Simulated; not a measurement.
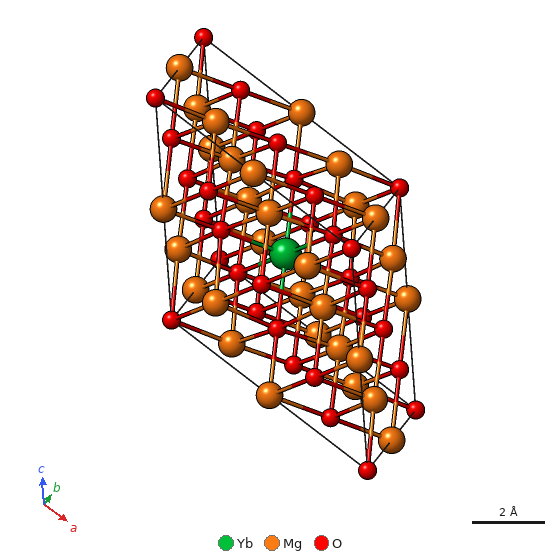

Figure: ball-and-stick view slightly off an axis. One supercell is framed, with atoms on its boundary repeated. The host is MgO, in a cell of 32 sites, and the cell is neutral.

Name the defect and give its surroundings.

Ytterbium on a magnesium site (a substitutional impurity). It is bonded to six O in an octahedral arrangement at about 2.3 Å.

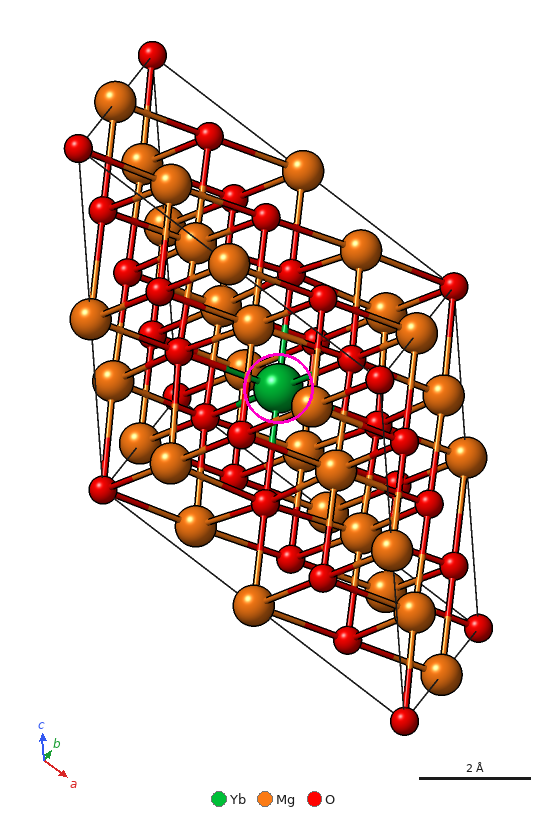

The same cell with a ring at the defect's site.

The atoms were relaxed in the host's cell with DFT PBE+U, scalar-relativistic, plane waves, PAW.

Time and hardware: the PBE+U relaxation behind this needed 23 s of wall time on 8 threads of Intel Xeon at 2.5 GHz (Skylake/Cascade Lake). Shared machine; development build.
